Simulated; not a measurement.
**Run report: TaC53 (charge +1), field-gradient calculation (part 2 of 2)**

TaC53 (defect cell, 54 atoms in the cell, total charge +1); DFT, PBE, plane-wave PAW, default files, scalar-relativistic, no spin polarisation; cutoff 420 eV, 3×3×3 k-mesh, Fermi–Dirac smearing of 0.01 eV. The structure derives from an entry of the Crystallography Open Database. It belongs to a series of runs on one base structure; here: Ta on a C site, charge +1, host positions.

### Output, continued
```
            electrostatic potential = -420.395143 V   contact ρ = 866.357952 e/Å³
  atom  37  C  V_zz =    +0.386645   η = 0.2818   by run symmetry: allowed
            electrostatic potential = -420.418428 V   contact ρ = 866.367362 e/Å³
  atom  38  C  V_zz =    +0.386645   η = 0.2818   by run symmetry: allowed
            electrostatic potential = -420.418428 V   contact ρ = 866.367362 e/Å³
  atom  39  C  V_zz =    +0.253848   η = 0.8250   by run symmetry: allowed
            electrostatic potential = -420.395143 V   contact ρ = 866.357952 e/Å³
  atom  40  C  V_zz =    +0.386645   η = 0.2818   by run symmetry: allowed
            electrostatic potential = -420.418428 V   contact ρ = 866.367362 e/Å³
  atom  41  C  V_zz =    -0.037539   η = 0.0000   by run symmetry: allowed
            electrostatic potential = -420.578223 V   contact ρ = 866.274738 e/Å³
  atom  42  C  V_zz =    -0.037539   η = 0.0000   by run symmetry: allowed
            electrostatic potential = -420.578223 V   contact ρ = 866.274738 e/Å³
  atom  43  C  V_zz =    +0.253848   η = 0.8250   by run symmetry: allowed
            electrostatic potential = -420.395143 V   contact ρ = 866.357952 e/Å³
  atom  44  C  V_zz =    -0.037539   η = 0.0000   by run symmetry: allowed
            electrostatic potential = -420.578223 V   contact ρ = 866.274738 e/Å³
  atom  45  C  V_zz =    +0.253848   η = 0.8250   by run symmetry: allowed
            electrostatic potential = -420.395143 V   contact ρ = 866.357952 e/Å³
  atom  46  C  V_zz =    -3.913632   η = 0.0000   by run symmetry: allowed
            electrostatic potential = -422.086100 V   contact ρ = 868.650288 e/Å³
  atom  47  C  V_zz =    +0.253848   η = 0.8250   by run symmetry: allowed
            electrostatic potential = -420.395143 V   contact ρ = 866.357952 e/Å³
  atom  48  C  V_zz =    +0.253848   η = 0.8250   by run symmetry: allowed
            electrostatic potential = -420.395143 V   contact ρ = 866.357952 e/Å³
  atom  49  C  V_zz =    +0.253848   η = 0.8250   by run symmetry: allowed
            electrostatic potential = -420.395143 V   contact ρ = 866.357952 e/Å³
  atom  50  C  V_zz =    -0.037539   η = 0.0000   by run symmetry: allowed
            electrostatic potential = -420.578223 V   contact ρ = 866.274738 e/Å³
  atom  51  C  V_zz =    +0.253848   η = 0.8250   by run symmetry: allowed
            electrostatic potential = -420.395143 V   contact ρ = 866.357952 e/Å³
  atom  52  C  V_zz =    +0.253848   η = 0.8250   by run symmetry: allowed
            electrostatic potential = -420.395143 V   contact ρ = 866.357952 e/Å³
  atom  53  C  V_zz =    +0.253848   η = 0.8250   by run symmetry: allowed
            electrostatic potential = -420.395143 V   contact ρ = 866.357952 e/Å³
  atom  54  C  V_zz =    -0.000000   η = 0.0000   by run symmetry: forbidden
            electrostatic potential = -420.517957 V   contact ρ = 866.294431 e/Å³
--- Band table (eV) ---
  k-point 0: bands = ["-51.4130", "-20.0027", "-20.0027", "-20.0027", "-7.1905", "-4.3431", "-4.3431", "-4.3431", "-4.1733", "-4.1234", "-4.1234", "-4.1234", "-3.7402", "-3.3723", "-3.3723", "-3.1089", "-3.1089", "-3.1089", "-2.4493", "-0.0572", "-0.0572", "-0.0572", "-0.0288", "-0.0288", "-0.0288", "0.1673", "0.1673", "0.4092", "0.4092", "0.4092", "1.6395", "2.9042", "2.9042", "3.0313", "3.0313", "3.0313", "3.1260", "3.1260", "3.1260", "3.4607", "3.4607", "3.4607", "4.2414", "4.2414", "4.3134", "4.3134", "4.3134", "4.3184", "4.7015", "4.8079", "4.8079", "4.8079", "4.8462", "4.8462", "4.8462", "4.8956", "4.8956", "4.8956", "4.9606", "5.8611", "5.8611", "5.8611", "6.3858", "6.7722", "6.7722", "7.1778", "7.1778", "7.1778", "8.5308", "8.5308", "8.5308", "8.5484", "8.5484", "8.5484", "8.8743", "8.8743", "8.8743", "9.1652", "9.1652", "9.2533", "9.2533", "9.2533", "9.3966", "9.3966", "9.3966", "9.3970", "9.4958", "9.4958", "9.4958", "10.8029", "10.8029", "10.8029", "11.1695", "11.1695", "11.1695", "11.5260", "11.5260", "11.6599", "11.6599", "11.6599", "11.7121", "11.8754", "11.8754", "11.8935", "11.8935", "11.8935", "12.5905", "12.5905", "12.5905", "13.9343", "13.9343", "13.9343", "15.5177", "15.5177", "18.6954", "18.7213", "18.7213", "18.7213", "18.8063", "18.8063", "19.7857", "19.7857", "19.7857", "20.2374", "20.2374", "20.2374", "20.5161", "20.5161", "20.5161", "21.0038", "21.0038", "21.0038", "21.0309", "21.3243", "21.3243", "21.6531", "21.6531", "21.6531", "22.0285", "22.0285", "22.0285", "22.1172", "22.1493", "22.1493", "22.2336", "22.2336", "22.2336", "22.4854", "22.4854", "22.4871", "22.4871", "22.4871", "22.5893", "22.5893", "22.5893", "22.7316", "22.7558", "22.7558", "22.7558", "24.3819", "24.3819", "24.3819", "25.3305", "25.8486", "25.8486", "26.3532"]
  k-point 1: bands = ["-51.4130", "-20.0028", "-20.0028", "-20.0028", "-6.8393", "-5.8129", "-4.5485", "-4.5485", "-4.3886", "-4.1985", "-4.1985", "-3.9618", "-3.3128", "-3.3128", "-2.9617", "-2.0671", "-1.8409", "-1.8409", "-1.6584", "-1.6584", "-1.4451", "-1.1126", "0.0573", "0.1519", "0.1519", "0.2091", "0.2091", "0.2357", "0.4294", "0.4294", "1.3916", "1.8382", "2.3171", "2.3171", "2.5504", "2.7840", "2.7840", "2.9779", "2.9779", "3.1707", "3.3746", "3.4705", "3.4705", "3.7628", "4.0247", "4.0247", "4.4386", "4.7587", "4.7587", "5.4784", "5.4784", "5.4811", "5.6408", "5.6408", "5.8836", "5.9313", "6.0994", "6.0994", "6.1279", "6.2553", "6.2553", "6.5992", "6.8649", "6.8649", "7.3651", "7.3914", "7.3914", "7.6475", "7.6475", "7.7585", "8.2415", "8.2862", "8.3096", "8.3096", "8.5253", "8.5253", "8.5667", "8.5990", "8.5990", "8.6836", "9.1380", "9.1380", "9.2378", "9.4683", "9.6618", "9.6755", "9.6755", "9.7987", "9.7987", "10.0286", "10.0286", "10.5264", "10.6090", "10.6090", "10.8615", "10.8870", "11.0973", "11.0973", "11.3722", "11.3722", "11.4827", "11.4827", "11.5798", "11.6320", "12.1595", "12.1595", "12.2587", "12.7724", "12.7724", "13.2715", "13.5796", "13.5796", "16.0686", "16.0686", "19.0397", "19.3824", "19.3824", "19.4842", "19.4842", "19.5343", "19.7376", "20.0980", "20.0980", "20.4897", "20.5154", "20.5154", "21.0110", "21.0110", "21.2331", "21.4144", "21.4144", "21.5408", "21.6682", "21.6682", "21.7458", "21.7759", "21.7759", "21.9091", "21.9529", "22.1213", "22.1213", "22.3341", "22.3341", "22.4463", "22.6032", "22.6032", "22.7490", "22.8067", "22.9511", "22.9511", "23.2076", "23.2373", "23.2373", "23.6694", "23.6694", "23.8082", "23.8677", "23.9253", "23.9253", "23.9506", "23.9737", "23.9737", "24.4081", "24.4081", "24.4687", "24.7358"]
  k-point 2: bands = ["-51.4130", "-20.0028", "-20.0028", "-20.0028", "-6.7229", "-5.3685", "-5.1286", "-5.0607", "-5.0607", "-4.8097", "-2.9494", "-2.7851", "-2.7851", "-2.6948", "-2.6151", "-2.6151", "-2.5844", "-1.9711", "-1.7209", "-1.5800", "-1.5800", "-1.1724", "-0.5948", "-0.5948", "-0.5838", "-0.1972", "0.2890", "1.4522", "1.5150", "1.5150", "1.5642", "1.8931", "2.0290", "2.0290", "2.1355", "2.2028", "2.4781", "2.4781", "2.6410", "2.8459", "2.9617", "2.9617", "3.1030", "4.1141", "4.4520", "4.6945", "4.6945", "5.0179", "5.2860", "5.3612", "5.4129", "5.4129", "5.7593", "5.7593", "5.8004", "6.1320", "6.1566", "6.4906", "6.4906", "6.5835", "6.9364", "6.9364", "7.0742", "7.2867", "7.3968", "7.5341", "7.5341", "7.5636", "7.6707", "7.6781", "7.6781", "7.7311", "7.7799", "7.7799", "8.3423", "8.5125", "8.5125", "8.6441", "9.0705", "9.0705", "9.0997", "9.4473", "9.4473", "9.4603", "9.6866", "9.6995", "9.7588", "9.9046", "9.9046", "9.9802", "10.2392", "10.3258", "10.3258", "10.4092", "10.4727", "10.4727", "10.5345", "10.5977", "10.6060", "10.6060", "10.6423", "11.8006", "12.1240", "12.1240", "12.3358", "12.3358", "12.4818", "12.6340", "12.6503", "13.1429", "13.3918", "13.3918", "15.8741", "16.6033", "18.7675", "18.9634", "19.6637", "19.9333", "20.1184", "20.1184", "20.2947", "20.3503", "20.6173", "20.6173", "20.7902", "20.9115", "20.9115", "21.2760", "21.3418", "21.3418", "21.4635", "21.4971", "21.5101", "21.6426", "21.6426", "21.6995", "22.0197", "22.0899", "22.0899", "22.3357", "22.5104", "22.5104", "22.5829", "22.7849", "22.7849", "22.9362", "23.0357", "23.0957", "23.0957", "23.1727", "23.2332", "23.2332", "23.3829", "23.4953", "23.5945", "23.5945", "23.7234", "23.7339", "23.8656", "23.9433", "23.9433", "23.9490", "23.9710", "24.0542", "24.0542", "24.0570"]
  k-point 3: bands = ["-51.4130", "-20.0028", "-20.0028", "-20.0028", "-6.2661", "-5.9613", "-5.8747", "-4.9507", "-4.8630", "-3.6275", "-3.4729", "-3.3169", "-3.3095", "-3.0695", "-2.3989", "-2.2940", "-1.5668", "-1.4584", "-1.4081", "-1.2986", "-1.1116", "-1.0017", "-0.9363", "-0.9221", "-0.8783", "-0.1087", "0.0223", "0.3522", "0.9669", "0.9953", "1.3126", "1.4298", "1.6512", "1.9283", "2.3347", "2.4283", "2.5302", "2.6036", "3.1742", "3.2335", "3.3063", "3.6544", "3.6564", "3.8807", "3.9586", "4.3658", "4.6787", "4.9624", "4.9871", "5.3188", "5.4797", "5.5212", "5.7836", "6.0340", "6.1583", "6.2872", "6.4896", "6.6690", "6.7077", "6.7248", "6.8853", "6.9377", "7.0269", "7.3647", "7.5141", "7.5855", "7.6865", "7.7619", "7.8865", "7.8926", "8.0603", "8.2234", "8.2436", "8.2996", "8.3547", "8.4207", "8.4667", "8.4853", "8.5261", "8.5366", "8.8079", "9.0286", "9.0684", "9.1221", "9.4172", "9.4361", "9.5770", "9.7112", "9.7664", "9.8897", "9.9223", "9.9691", "10.1702", "10.3927", "10.4896", "10.6757", "10.7066", "10.7444", "10.8774", "11.1338", "11.2932", "11.3496", "11.3592", "11.6919", "11.7924", "11.8169", "12.3062", "12.5938", "13.0474", "13.1980", "13.3459", "13.5236", "16.1917", "16.5478", "19.2570", "19.6369", "20.0022", "20.0090", "20.2798", "20.3722", "20.4294", "20.5536", "20.6934", "20.8808", "20.9504", "20.9641", "21.0571", "21.1622", "21.3020", "21.3584", "21.4929", "21.5721", "21.6423", "21.8237", "21.9192", "22.0214", "22.1013", "22.1626", "22.2739", "22.2971", "22.3144", "22.3302", "22.5335", "22.5478", "22.8765", "23.0180", "23.1911", "23.2030", "23.2365", "23.3610", "23.4160", "23.4736", "23.5048", "23.5901", "23.6055", "23.6829", "23.7244", "23.7886", "23.8177", "23.9414", "23.9623", "24.0878", "24.2433", "24.3152", "24.5455", "24.5661"]
--- Löwdin populations: 54 sites ---
  site symbol       q [e]
     0     Ta     12.1853
     1      C      3.9550
     2      C      3.9550
     3      C      3.9550
     4      C      3.9754
     5      C      3.9550
     6      C      3.9550
     7      C      3.9550
     8      C      3.9693
     9      C      3.9550
    10      C      3.9754
    11      C      3.9550
    12      C      3.9754
    13      C      3.9754
    14      C      3.9765
    15      C      3.9550
    16      C      3.9765
    17      C      3.9765
    18      C      3.9550
    19      C      3.9550
    20      C      3.9693
    21      C      3.9550
    22      C      3.9765
    23      C      3.9765
    24      C      3.9693
    25      C      3.9765
    26      C      3.9693
    27      C      4.1238
    28      C      3.9625
    29      C      4.1238
    30      C      3.9625
    31      C      3.9625
    32      C      3.9821
    33      C      4.1238
    34      C      3.9821
    35      C      3.9821
    36      C      3.9625
    37      C      3.9625
    38      C      3.9821
    39      C      3.9625
    40      C      3.9746
    41      C      3.9746
    42      C      3.9821
    43      C      3.9746
    44      C      3.9821
    45      C      4.1238
    46      C      3.9821
    47      C      3.9821
    48      C      3.9821
    49      C      3.9746
    50      C      3.9821
    51      C      3.9821
    52      C      3.9821
    53      C      3.9756
  spilling = 0.003517 (of n_electrons = 224.000000)
```

### File populations.tsv
```
# site	symbol	l	j	q
# orbitals = lowdin
# n_electrons = 224.000000
# spilling = 0.003517
0	Ta	0_5S	-	1.801801
0	Ta	0_6S	-	0.478715
0	Ta	1_5P	-	5.605505
0	Ta	2_5D	-	4.299243
1	C	0_2S	-	0.945512
1	C	1_2P	-	3.009493
2	C	0_2S	-	0.945512
2	C	1_2P	-	3.009493
3	C	0_2S	-	0.945512
3	C	1_2P	-	3.009493
4	C	0_2S	-	0.944584
4	C	1_2P	-	3.030796
5	C	0_2S	-	0.945512
5	C	1_2P	-	3.009493
6	C	0_2S	-	0.945512
6	C	1_2P	-	3.009493
7	C	0_2S	-	0.945512
7	C	1_2P	-	3.009493
8	C	0_2S	-	0.942137
8	C	1_2P	-	3.027149
9	C	0_2S	-	0.945512
9	C	1_2P	-	3.009493
10	C	0_2S	-	0.944584
10	C	1_2P	-	3.030796
11	C	0_2S	-	0.945512
11	C	1_2P	-	3.009493
12	C	0_2S	-	0.944584
12	C	1_2P	-	3.030796
13	C	0_2S	-	0.944584
13	C	1_2P	-	3.030796
14	C	0_2S	-	0.944360
14	C	1_2P	-	3.032125
15	C	0_2S	-	0.945512
15	C	1_2P	-	3.009493
16	C	0_2S	-	0.944360
16	C	1_2P	-	3.032125
17	C	0_2S	-	0.944360
17	C	1_2P	-	3.032125
18	C	0_2S	-	0.945512
18	C	1_2P	-	3.009493
19	C	0_2S	-	0.945512
19	C	1_2P	-	3.009493
20	C	0_2S	-	0.942137
20	C	1_2P	-	3.027149
21	C	0_2S	-	0.945512
21	C	1_2P	-	3.009493
22	C	0_2S	-	0.944360
22	C	1_2P	-	3.032125
23	C	0_2S	-	0.944360
23	C	1_2P	-	3.032125
24	C	0_2S	-	0.942137
24	C	1_2P	-	3.027149
25	C	0_2S	-	0.944360
25	C	1_2P	-	3.032125
26	C	0_2S	-	0.942137
26	C	1_2P	-	3.027149
27	C	0_2S	-	0.931357
27	C	1_2P	-	3.192417
28	C	0_2S	-	0.944195
28	C	1_2P	-	3.018323
29	C	0_2S	-	0.931357
29	C	1_2P	-	3.192417
30	C	0_2S	-	0.944195
30	C	1_2P	-	3.018323
31	C	0_2S	-	0.944195
31	C	1_2P	-	3.018323
32	C	0_2S	-	0.948142
32	C	1_2P	-	3.033950
33	C	0_2S	-	0.931357
33	C	1_2P	-	3.192417
34	C	0_2S	-	0.948142
34	C	1_2P	-	3.033950
35	C	0_2S	-	0.948142
35	C	1_2P	-	3.033950
36	C	0_2S	-	0.944195
36	C	1_2P	-	3.018323
37	C	0_2S	-	0.944195
37	C	1_2P	-	3.018323
38	C	0_2S	-	0.948142
38	C	1_2P	-	3.033950
39	C	0_2S	-	0.944195
39	C	1_2P	-	3.018323
40	C	0_2S	-	0.943534
40	C	1_2P	-	3.031065
41	C	0_2S	-	0.943534
41	C	1_2P	-	3.031065
42	C	0_2S	-	0.948142
42	C	1_2P	-	3.033950
43	C	0_2S	-	0.943534
43	C	1_2P	-	3.031065
44	C	0_2S	-	0.948142
44	C	1_2P	-	3.033950
45	C	0_2S	-	0.931357
45	C	1_2P	-	3.192417
46	C	0_2S	-	0.948142
46	C	1_2P	-	3.033950
47	C	0_2S	-	0.948142
47	C	1_2P	-	3.033950
48	C	0_2S	-	0.948142
48	C	1_2P	-	3.033950
49	C	0_2S	-	0.943534
49	C	1_2P	-	3.031065
50	C	0_2S	-	0.948142
50	C	1_2P	-	3.033950
51	C	0_2S	-	0.948142
51	C	1_2P	-	3.033950
52	C	0_2S	-	0.948142
52	C	1_2P	-	3.033950
53	C	0_2S	-	0.944174
53	C	1_2P	-	3.031424
```

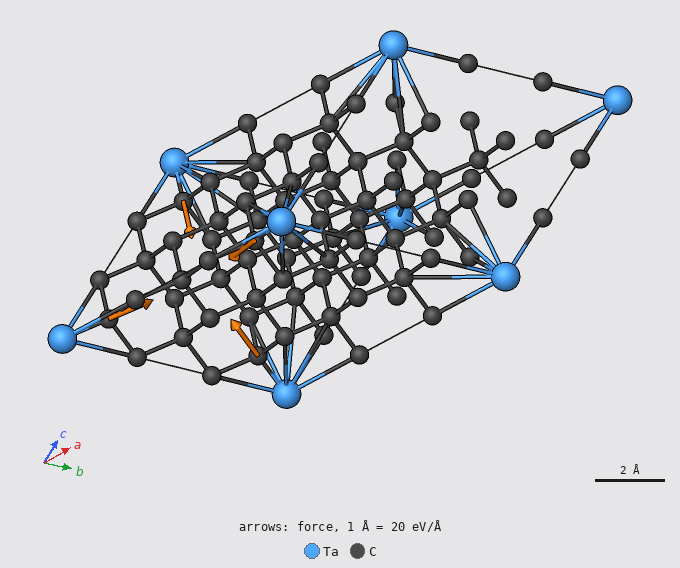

Fig. 1: Forces on the atoms as orange arrows (ball-and-stick view of the cell of the calculation, seen at an oblique angle); the smallest are left out. The largest act on C28, C30, C34, C46 (30.14 eV/Å). Atoms are counted from 1 in the order of the input and aren't labelled in the picture. The geometry is not a stationary point of this energy.

### Summary

| quantity | value |
| --- | --- |
| outcome | converged |
| electrons treated | 224 |
| free energy | −23209.2523 eV |
| Fermi energy | 14.728 eV |
| gap on the k-point mesh | 1.58 eV |
| pressure | 43.47 GPa |
| field gradient V_zz (10²¹ V/m²) | Ta 0.0000, C 1.11, C 1.11, C 1.11, C −0.0995, C 1.11, C 1.11, C 1.11 (the first 8 of 54 sites) |
| largest force (length of the vector) | 30.142 eV/Å |
| wall time | 43 s |
| peak memory | 0.7 GiB |

### Remarks

The program warns: the field gradients leave out spin–orbit coupling. Spin–orbit coupling is left out, which matters for Ta.

Hardware used: one thread of Arm Neoverse V1. The machine was shared, and the program was a development build.
